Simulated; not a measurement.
The coordinates of a crystal:

```cif
data_structure
_symmetry_space_group_name_H-M 'P 1'
_symmetry_Int_Tables_number 1
_cell_length_a 3.9520
_cell_length_b 3.9520
_cell_length_c 9.5420
_cell_angle_alpha 90.000
_cell_angle_beta 90.000
_cell_angle_gamma 90.000
_cell_volume 149.03
loop_
_atom_site_label
_atom_site_type_symbol
_atom_site_fract_x
_atom_site_fract_y
_atom_site_fract_z
_atom_site_occupancy
Tb1 Tb 0.00000 0.00000 0.00000 1
Si1 Si 0.00000 0.00000 0.37200 1
Si2 Si 0.50000 0.50000 0.12800 1
Ni1 Ni 0.00000 0.50000 0.25000 1
Ni2 Ni 0.50000 0.00000 0.25000 1
Tb2 Tb 0.50000 0.50000 0.50000 1
Si3 Si 0.50000 0.50000 0.87200 1
Si4 Si 0.00000 0.00000 0.62800 1
Ni3 Ni 0.50000 0.00000 0.75000 1
Ni4 Ni 0.00000 0.50000 0.75000 1
```

Before looking at a picture, describe the arrangement of atoms.

Answer. The material is TbSi2Ni2. The structure has I4/mmm (No. 139) symmetry and a body-centred tetragonal lattice. The structure is of the kind named ThCr₂Si₂ type. Content of the cell: 2 Tb, 4 Si, 4 Ni (Z = 2). About every Tb there are ten Si and eight Ni (3.05 to 3.55 Å to Si, 3.10 Å to Ni). Each Si has five Tb, four Ni and one Si (3.05 to 3.55 Å to Tb, 2.29 Å to Ni, 2.44 Å to Si). The bonds build a three-dimensional framework.

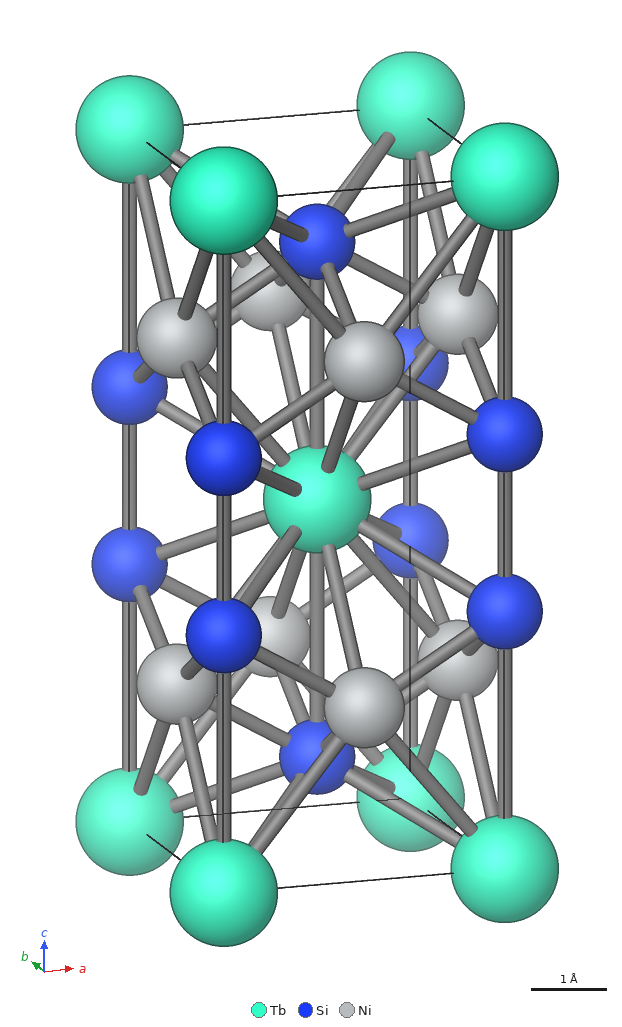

Drawn in the ball-and-stick manner and seen slightly off an axis. Lines trace the edges of the conventional unit cell.

Its origin is a structure as deposited in the Crystallography Open Database. Earlier steps of the study may have refined or changed the cell and positions. An electronic-structure calculation with the program was run on it.

Cost: the run behind this (5 atoms in its input) took 5.7 min of wall time on 2 threads (processor not recorded). The program was a development build.
